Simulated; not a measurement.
# What a change does: single-point calculation on C

System: C (6 atoms in the cell).
Method of run A: DFT PBEsol, scalar-relativistic, plane waves, PAW, no spin polarisation.

The structure derives from an entry of the Crystallography Open Database. Text and figures count atoms from 1; the logs count them from 0 in places.

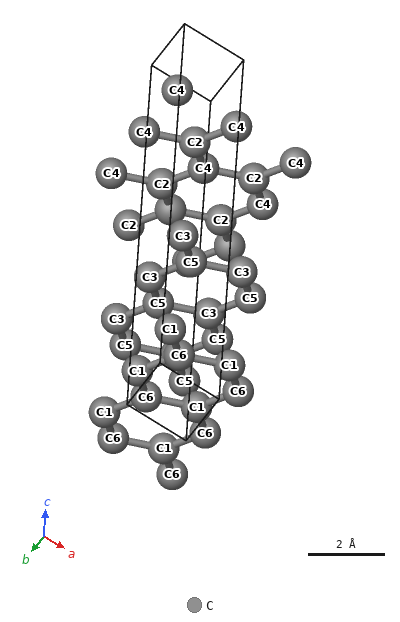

Figure 1. The input geometry (ball-and-stick view of the cell of the calculation, set on other vectors, repeated 2 × 3 × 1, seen at an oblique angle; atoms are numbered from 1 in the order of the input).

## Input file, run A
```yaml
crystal:
  lattice:
    - [-2.458910253, 0.0, 0.0]
    - [-1.2294551265, -2.1294787447, 0.0]
    - [-2.0490918775, -1.4196524965, 10.7943044874]
  atoms:
    - { symbol: C, position: [0.583355199, 0.5555847098, 0.1666229354] }
    - { symbol: C, position: [0.583355199, -0.5555264014, 0.833289602] }
    - { symbol: C, position: [0.083355199, 2.91542e-05, 0.4999562687] }
    - { symbol: C, position: [0.249994801, 0.1111041791, 0.8333437313] }
    - { symbol: C, position: [0.749994801, 0.6666597347, 0.500010398] }
    - { symbol: C, position: [0.249994801, 0.2222152902, 0.1666770646] }
basis:
  ecutwfc: 420
kpoints:
  mp_grid: { grid: [15, 15, 3] }
hamiltonian:
  xc: pbesol
scf:
  occupations: { method: gaussian, width: 0.05 }
output:
  forces: true
  stress: true
  eigenvalues: true
  write_density: true
  write_potential: true
  elf: true
  volumetric_format: npy
```

Launched with:
```bash
dft run input.yaml --threads 2 --pin off --max-ram 5120MiB --backend cpu --events-out ev --progress --plain --runs-dir out
```

Hardware: 2 threads of Arm Neoverse V2, 24 GiB of memory available, shared host.

## Output, shortened to warnings, some set-up lines, iterations and results (run A)
```
Basis set: ecut = 420 eV, 1065 PW (Γ), exchange–correlation on 36×36×150 points (8 copies of the dense FFT grid, shifted against one another)
Symmetry: 2 space group operations
k-points: 338 of 675
Initial density: superposition of atomic densities (neutral atoms: chi_scale 0, normalization atom), corrected by the library's trained network
[...]
SCF iter   1: F=—  HF=-1480.140537 eV  |F-HF|=—  |Δ(HF+E_count)|=         —  Δρ=3.48e-3  dr2=3.43e-3  ethr=1.77e-3  ⟨swp⟩=6.1  Hψ=32053  notcnv=0  defer=17
SCF iter   2: F=—  HF=-1480.140840 eV  |F-HF|=—  |Δ(HF+E_count)|=   3.02e-4  Δρ=1.55e-3  dr2=6.16e-4  ethr=1.43e-5  ⟨swp⟩=2.3  Hψ=12243  notcnv=0  defer=59
SCF iter   3: F=—  HF=-1480.141040 eV  |F-HF|=—  |Δ(HF+E_count)|=   2.00e-4  Δρ=2.94e-4  dr2=9.65e-5  ethr=2.57e-6  ⟨swp⟩=2.7  Hψ=9630  notcnv=0  defer=59
SCF iter   4: F=—  HF=-1480.141005 eV  |F-HF|=—  |Δ(HF+E_count)|=   3.54e-5  Δρ=1.03e-4  dr2=9.70e-6  ethr=4.02e-7  ⟨swp⟩=2.2  Hψ=8333  notcnv=0  defer=59
SCF iter   5: F=—  HF=-1480.141006 eV  |F-HF|=—  |Δ(HF+E_count)|=   7.94e-7  Δρ=5.11e-5  dr2=3.66e-7  ethr=4.04e-8  ⟨swp⟩=2.5  Hψ=7716  notcnv=0  defer=59
SCF iter   6: F=-1480.141007 eV  HF=-1480.141007 eV  |F-HF|=1.52e-7  |Δ(HF+E_count)|=   1.06e-6  Δρ=1.82e-5  dr2=5.96e-8  ethr=4.17e-10  ⟨swp⟩=13.0  Hψ=45569  notcnv=0
SCF 1 converged in 6 iterations: F = -1480.141007 eV  dr2 = 5.96e-8
SCF converged after 6 iterations
Free energy (F): -1480.141007 eV
Harris-Foulkes:  -1480.141007 eV  (|F-HF|=1.52e-7)
Internal energy: -1480.140914 eV  (E = F + TS)
E sigma→0 (E₀):  -1480.140960 eV
Entropy (-TS):   -0.000093 eV (-0.015 meV/atom)
Fermi energy:    6.205482 eV
--- Per-component energies (eV) ---
  E_band       = -70.514727
  E_kinetic    = 544.860570
  E_local      = -1032.839814  (includes V_loc(G=0)·N_el)
  E_nonlocal   = 164.508780
  E_hartree    = 324.752337
  E_xc         = -285.514431
  E_vxc        = -354.841652  (∫ρ·V_xc dr)
  E_paw        = -572.883442  (= ΣΔE_a)
  E_vpaw       = -41.707090  (= ΣTr[D̂ρ^β])
  E_aug_tail   = 0.000049  (compensation charges beyond the density's cutoff)
  E_ewald      = -623.151567
  E_core_change = 0.126603  (= ΣΔE_core)
  E_smearing   = -0.000093  (= −TS)
  E_closure    = 0.000000  (closes the sum)
  Σ components = -1480.141007   (vs F -1480.141007, Δ=0.00e0)
--- Forces (eV/Å), atoms counted from 1 ---
  atom   1  C     -0.00036517    -0.00194774     0.00795937
  atom   2  C      0.00271367     0.00117926     0.00314771
  atom   3  C     -0.00009759    -0.00085256    -0.00096152
  atom   4  C      0.00036517     0.00194774    -0.00795937
  atom   5  C      0.00009759     0.00085256     0.00096152
  atom   6  C     -0.00271367    -0.00117926    -0.00314771
  max |Σ_I F_I| component: 8.67e-19 eV/Å
--- Stress (GPa, compression-positive) ---
       -0.009799       0.032441      -0.024386
        0.032441       0.006185      -0.052134
       -0.024385      -0.052133       0.067813
  P = ⅓ Tr σ = 0.0214 GPa (0.214 kbar)
```

For run B the input was changed thus:
```diff
-  ecutwfc: 420
+  ecutwfc: "36.7 Ry"
-  write_density: true
-  write_potential: true
-  elf: true
-  volumetric_format: npy
+magnetization:
+  spin_polarized: true
```

What does this change do to the results?

With the same functional and potentials, run B lies 2.7 meV per atom lower (other lines of the input change too). With spin allowed, the absolute moment of the cell comes to 0.00 μB. No starting moments were typed, and other magnetic orders weren't tried. The SCF takes 11 iterations against 6. The plane waves at Γ go from 1065 to 1455. On the same kind of shared host run B took about 2.1 times as long. The two runs start from different initial densities, which also moves the count.

## Output, shortened to warnings, some set-up lines, iterations and results (run B)
```
Basis set: ecut = 499.3289376138798 eV, 1455 PW (Γ), exchange–correlation on 36×36×162 points (8 copies of the dense FFT grid, shifted against one another)
Symmetry: 2 space group operations
k-points: 338 of 675
Initial density: superposition of atomic densities (chi_scale 0.1, normalization cell)
[...]
SCF iter   1: F=—  HF=-1483.244549 eV  |F-HF|=—  |Δ(HF+E_count)|=         —  Δρ=6.27e-2 (↑6.27e-2 ↓6.27e-2)  dr2=7.71e0  dr2_m=0.00e0  M=0.000 μB ∫|m|=0.000 μB  β_m=0.30  …
SCF iter   2: F=—  HF=-1481.045144 eV  |F-HF|=—  |Δ(HF+E_count)|=    2.20e0  Δρ=3.78e-2 (↑3.78e-2 ↓3.78e-2)  dr2=2.50e0  dr2_m=0.00e0  M=0.000 μB ∫|m|=0.000 μB  β_m=0.50  …
SCF iter   3: F=—  HF=-1479.652380 eV  |F-HF|=—  |Δ(HF+E_count)|=    1.39e0  Δρ=1.05e-2 (↑6.91e-3 ↓1.05e-2)  dr2=1.72e-2  dr2_m=2.82e-2  M=0.480 μB ∫|m|=0.480 μB  …
SCF iter   4: F=—  HF=-1480.126262 eV  |F-HF|=—  |Δ(HF+E_count)|=         —  Δρ=9.95e-3 (↑9.95e-3 ↓6.53e-3)  dr2=1.82e-2  dr2_m=2.35e-2  M=0.019 μB ∫|m|=0.049 μB  β_m=0.50  …
SCF iter   5: F=—  HF=-1480.155745 eV  |F-HF|=—  |Δ(HF+E_count)|=         —  Δρ=2.40e-3 (↑2.40e-3 ↓2.40e-3)  dr2=3.88e-3  dr2_m=0.00e0  M=0.000 μB ∫|m|=0.000 μB  β_m=0.50  …
SCF iter   6: F=—  HF=-1480.156991 eV  |F-HF|=—  |Δ(HF+E_count)|=   1.25e-3  Δρ=1.16e-3 (↑1.16e-3 ↓1.16e-3)  dr2=8.91e-4  dr2_m=0.00e0  M=0.000 μB ∫|m|=0.000 μB  β_m=0.73  …
SCF iter   7: F=—  HF=-1480.157513 eV  |F-HF|=—  |Δ(HF+E_count)|=   5.22e-4  Δρ=5.53e-5 (↑5.53e-5 ↓5.53e-5)  dr2=4.03e-5  dr2_m=0.00e0  M=0.000 μB ∫|m|=0.000 μB  β_m=0.62  …
SCF iter   8: F=—  HF=-1480.157507 eV  |F-HF|=—  |Δ(HF+E_count)|=   6.16e-6  Δρ=3.28e-5 (↑3.28e-5 ↓3.28e-5)  dr2=1.32e-5  dr2_m=0.00e0  M=0.000 μB ∫|m|=0.000 μB  β_m=0.50  …
SCF iter   9: F=—  HF=-1480.157504 eV  |F-HF|=—  |Δ(HF+E_count)|=   2.46e-6  Δρ=1.38e-5 (↑1.38e-5 ↓1.38e-5)  dr2=1.24e-6  dr2_m=0.00e0  M=0.000 μB ∫|m|=0.000 μB  β_m=0.73  …
SCF iter  10: F=-1480.157504 eV  HF=-1480.157504 eV  |F-HF|=3.49e-8  |Δ(HF+E_count)|=   1.11e-7  Δρ=3.52e-6 (↑3.52e-6 ↓3.52e-6)  dr2=4.81e-8  dr2_m=0.00e0  M=0.000 μB …
SCF iter  11: F=-1480.157504 eV  HF=-1480.157504 eV  |F-HF|=4.00e-11  |Δ(HF+E_count)|=   6.23e-9  Δρ=5.43e-7 (↑5.43e-7 ↓5.43e-7)  dr2=5.35e-10  dr2_m=0.00e0  M=0.000 μB …
SCF 1 converged in 11 iterations: F = -1480.157504 eV  dr2 = 5.35e-10
SCF converged after 11 iterations
an eigenvalue changed by more than its tolerance at an iteration that met the thresholds in force, so the SCF went on 1 time: the last check found none over its tolerance
Magnetization: 0.0000 μB (12.0000 up, 12.0000 down)
Absolute magnetization: 0.0000 μB (∫|ρ↑−ρ↓|)
Spin contamination: 0.0000 ħ² per cell (⟨S²⟩ above its minimum at these occupations)
Per-site moments (μB) at R_I (Å): [(0.0, 0.5856067043467028), (0.0, 0.5856067043467027), (0.0, 0.585606704381028), (0.0, 0.5856067043467027), (0.0, 0.585606704381028), (0.0, 0.5856067043467028)]
Free energy (F): -1480.157504 eV
Harris-Foulkes:  -1480.157504 eV  (|F-HF|=4.00e-11)
Internal energy: -1480.157411 eV  (E = F + TS)
E sigma→0 (E₀):  -1480.157457 eV
Entropy (-TS):   -0.000093 eV (-0.016 meV/atom)
Fermi energy:    6.205088 eV
--- Per-component energies (eV) ---
  E_band       = -70.504531
  E_kinetic    = 544.667388
  E_local      = -1032.952889  (includes V_loc(G=0)·N_el)
  E_nonlocal   = 164.803197
  E_hartree    = 324.773484
  E_xc         = -285.457213
  E_vxc        = -354.765690  (∫ρ·V_xc dr)
  E_paw        = -572.966448  (= ΣΔE_a)
  E_vpaw       = -41.803185  (= ΣTr[D̂ρ^β])
  E_aug_tail   = 0.000036  (compensation charges beyond the density's cutoff)
  E_ewald      = -623.151567
  E_core_change = 0.126603  (= ΣΔE_core)
  E_smearing   = -0.000093  (= −TS)
  E_closure    = 0.000000  (closes the sum)
  Σ components = -1480.157504   (vs F -1480.157504, Δ=0.00e0)
--- Forces (eV/Å), atoms counted from 1 ---
  atom   1  C     -0.00032527    -0.00195172     0.00807850
  atom   2  C      0.00271991     0.00117376     0.00301133
  atom   3  C     -0.00007096    -0.00085409    -0.00083981
  atom   4  C      0.00032527     0.00195172    -0.00807850
  atom   5  C      0.00007096     0.00085409     0.00083981
  atom   6  C     -0.00271991    -0.00117376    -0.00301133
  max |Σ_I F_I| component: 4.34e-19 eV/Å
--- Stress (GPa, compression-positive) ---
        0.001964       0.032515      -0.024075
        0.032515       0.017576      -0.051803
       -0.024075      -0.051803       0.065831
  P = ⅓ Tr σ = 0.0285 GPa (0.285 kbar)
```

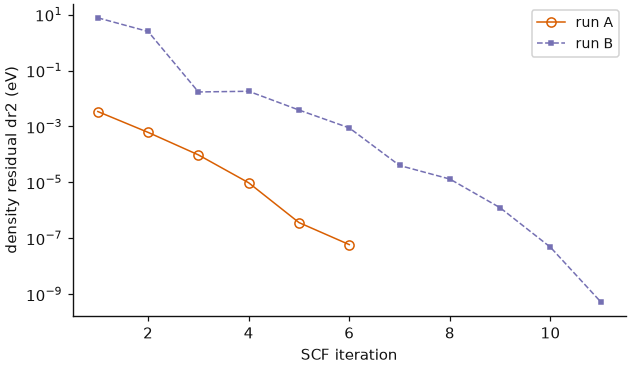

Figure 2. Convergence of the two runs: density residual dr2 against the SCF iteration. Run A takes 6 iterations in all, and run B takes 11.

## The two runs side by side

| quantity | run A | run B |
| --- | --- | --- |
| outcome | converged | converged |
| free energy per atom (eV) | −246.6902 | −246.6929 |
| gap on the mesh (eV) | 0.12 | 0.12 |
| pressure (GPa) | 0.02 | 0.03 |
| largest force (eV/Å) | 0.008 | 0.008 |
| SCF iterations | 6 | 11 |
| irreducible k-points | 338 | 338 |
| plane waves at Γ | 1065 | 1455 |
| net moment of the cell (μB) | – | 0.00 |
| absolute moment of the cell (μB) | – | 0.00 |
| wall time (shared host) | 9.5 s | 20 s |

For run B: Warnings: spin is on but no starting moments are given.
